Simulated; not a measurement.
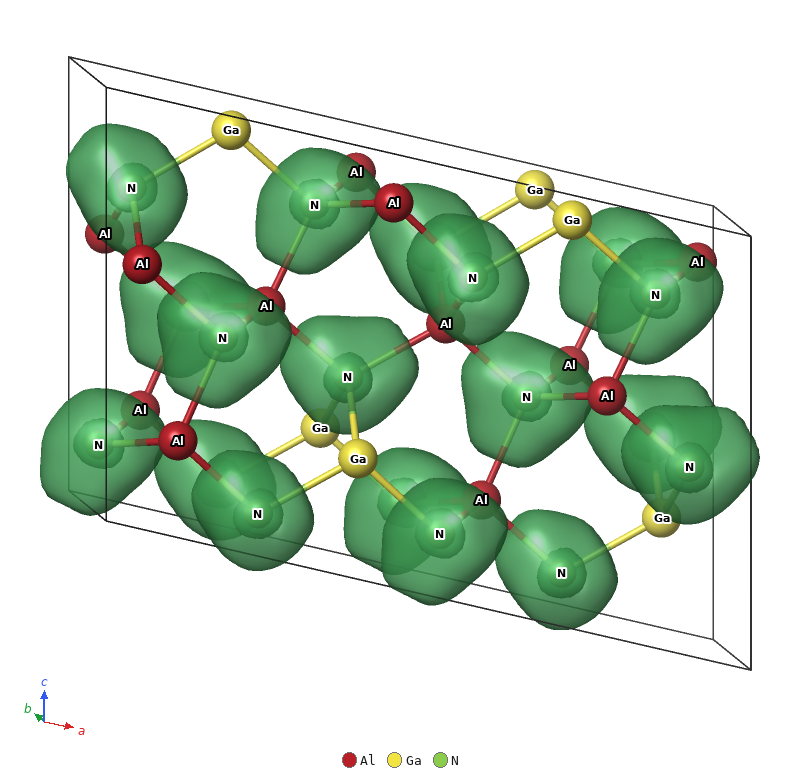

The picture shows: Al₂GaN₃. Isosurface of the ELF at 0.65 (green), seen slightly off an axis. Core shells and regions of very low density are left out. Sticks mark near contacts.

Space group Cm; a cell that goes back to a database of computed crystals (as listed there, or changed since), not necessarily the ambient phase.

Theory: DFT PBEsol, scalar-relativistic, plane waves, PAW.

What do the ELF domains correspond to?

The surface consists of twelve regions on N in which the atom's valence shell and bonds are merged, counted in one cell of 24 atoms. Any copies at cell faces, edges or corners count once.

Values along some short contacts:
Al–N (1.89 Å): the ELF peaks at about 0.90 between the atoms; a shared but strongly polarised pair. Ga–N (1.93 Å): the ELF peaks at about 0.85 in the valence shell of N, 0.7 Å from its nucleus, and is about 0.50 at the midpoint.

Run time: a run of the PBEsol cell relaxation behind this (12 atoms in its input) took 2.6 min on 2 threads of AMD EPYC 7R43 (Zen 3), with a peak memory of 0.72 GiB. The host was shared with other jobs. The program was a development build.
